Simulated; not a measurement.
BN

```cif
data_structure
_symmetry_space_group_name_H-M 'P 1'
_symmetry_Int_Tables_number 1
_cell_length_a 4.5302
_cell_length_b 4.5302
_cell_length_c 2.5380
_cell_angle_alpha 90.000
_cell_angle_beta 90.000
_cell_angle_gamma 90.000
_cell_volume 52.09
loop_
_atom_site_label
_atom_site_type_symbol
_atom_site_fract_x
_atom_site_fract_y
_atom_site_fract_z
_atom_site_occupancy
B1 B 0.17413 0.82587 0.50000 1
B2 B 0.32587 0.32587 0.00000 1
B3 B 0.67413 0.67413 0.00000 1
B4 B 0.82587 0.17413 0.50000 1
N1 N 0.81239 0.81239 0.50000 1
N2 N 0.31239 0.68761 0.00000 1
N3 N 0.68761 0.31239 0.00000 1
N4 N 0.18761 0.18761 0.50000 1
```

Space group P4₂/mnm; a point of a scan over the structure, not its minimum; a cell that goes back to a database of computed crystals (as listed there, or changed since), not necessarily the ambient phase; computed pressure about −18 GPa in this cell; PAW files of the earlier set (soft_1).

Method: DFT PBEsol, scalar-relativistic, plane waves, PAW.

Core electrons are frozen (PAW), and the valence fields are smoothed inside the atomic spheres.

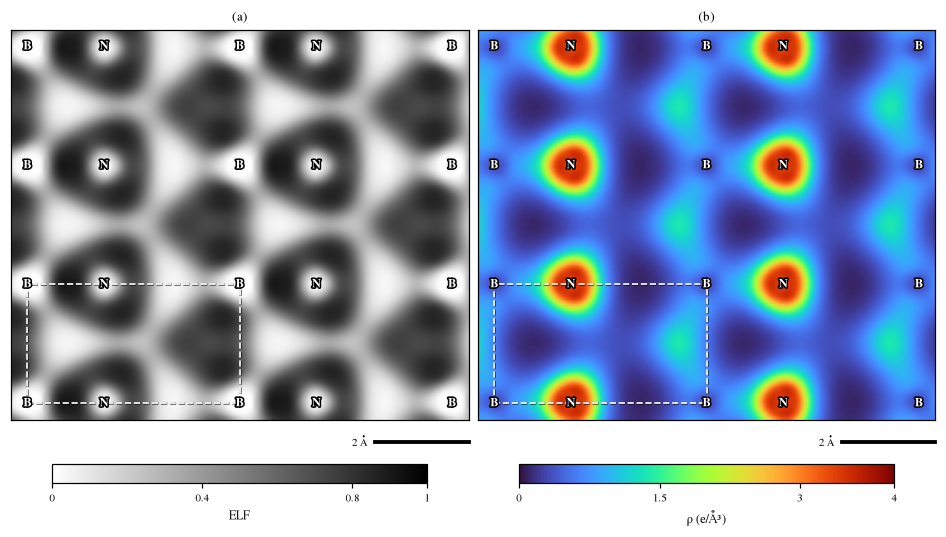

Figure 1. (a) ELF; (b) valence charge density (pseudo) on the (100) plane of the conventional cell.

Q: Describe what can be read from this map.

A: Atoms in the plane: B and N.
Atoms just off the plane (B, 0.7 Å away and N, 0.6 Å away) can leave unmarked features too.
B–N (1.64 Å): ρ is about 1.2 e/Å³ halfway; the ELF peaks at about 0.90 between the atoms, as expected for a shared but strongly polarised pair.
Between the atoms the lowest density in this plane is 0.1 e/Å³.

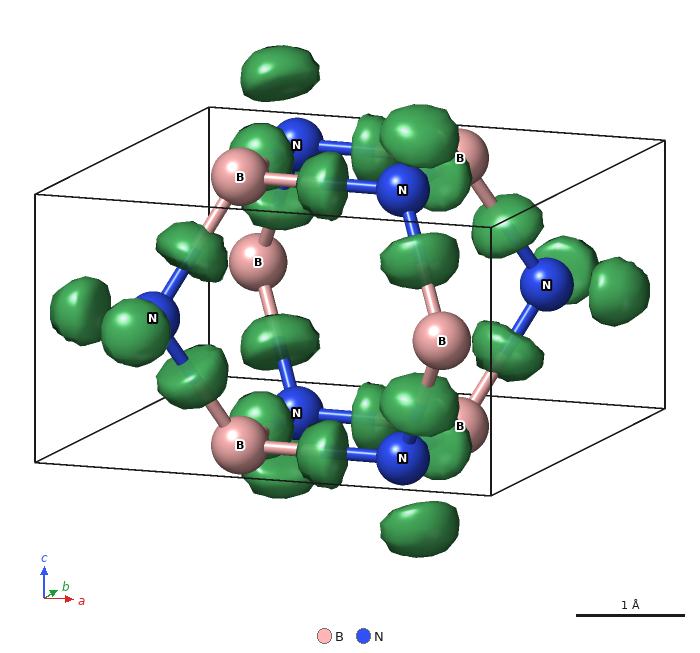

Figure 2. Isosurface of the ELF at 0.85 (green), seen slightly off an axis. Only the valence region is drawn (cores and ρ < 0.01 e/Å³ removed). Sticks mark near contacts.

Q: Identify the bonds, lone pairs and shells in this picture.

A: The surface consists of 16 regions between bonded B–N atoms (shared pairs), counted in one cell of 8 atoms. Any copies at cell faces, edges or corners count once. Along the contacts the grid gives the following. B–N (1.55 Å): the ELF peaks at about 0.95 between the atoms (a shared but strongly polarised pair).

Q: Does the calculation make it a metal, or give it a gap?

A: It is gapped, with a Kohn–Sham gap of 4.7 eV on the k-point mesh (the band edges may lie off the mesh, which would make the gap smaller).

The PBEsol single point behind this (8 atoms in its input) took 8.6 s (wall time) on 2 threads of Arm Neoverse N1, with a peak memory of 0.36 GiB. Launch command: `dft run input.yaml --threads 2 --pin off --max-ram 4096MiB --backend cpu --events-out ev --progress --plain --runs-dir out`. The host was shared, and the program was a development build.
